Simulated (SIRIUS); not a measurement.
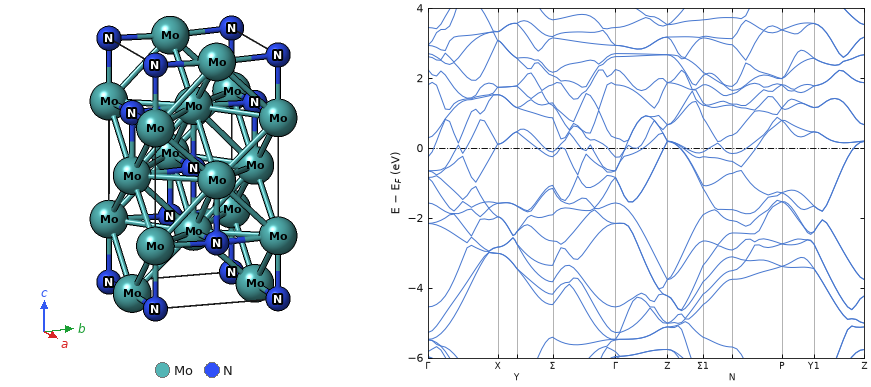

Band structure, beside the structure. Energies are counted from the Fermi level. The path runs straight from each named point to the next.

System: Mo2N, space group I4_1/amd, 6 atoms in the primitive cell.

```cif
data_structure
_symmetry_space_group_name_H-M 'I4_1/amd:1'
_symmetry_Int_Tables_number 141
_cell_length_a 4.2000
_cell_length_b 4.2000
_cell_length_c 8.0000
_cell_angle_alpha 90.000
_cell_angle_beta 90.000
_cell_angle_gamma 90.000
_cell_volume 141.12
loop_
_atom_site_label
_atom_site_type_symbol
_atom_site_symmetry_multiplicity
_atom_site_Wyckoff_symbol
_atom_site_fract_x
_atom_site_fract_y
_atom_site_fract_z
_atom_site_occupancy
Mo1 Mo 8 e 0.50000 0.50000 0.24200 1
N1 N 4 a 0.00000 0.50000 0.25000 1
```

SIRIUS 7.12.0; PBE, all-electron FP-LAPW (Koelling-Harmon valence), no spin polarisation, no spin-orbit coupling, 4×4×4 k mesh, Fermi-Dirac smearing of 0.05 eV.

### Metal, semiconductor or insulator?

A metal: bands cross the Fermi level along this path.

### Which levels at P lie nearest to the Fermi level?

At P the nearest levels lie 1.29 eV below and 0.78 eV above the Fermi level.

The k mesh is coarse (spacing up to 0.53 Å⁻¹), so the values aren't converged. Bands are joined in order of energy, so crossings between the computed points show as kinks or gaps. In reduced coordinates of the cell that was run, X is (0, 0, 0.5), Y is (−0.138, 0.138, 0.5), Σ is (−0.319, 0.319, 0.319), Z is (0.5, 0.5, −0.5), Σ1 is (0.319, 0.681, −0.319), N is (0, 0.5, 0), P is (0.25, 0.25, 0.25) and Y1 is (0.5, 0.5, −0.138).

The PBE band structure behind this (6 atoms in its input) took 8 min on 2 threads of Arm Neoverse V1. The host was shared with other jobs, which can slow a run.
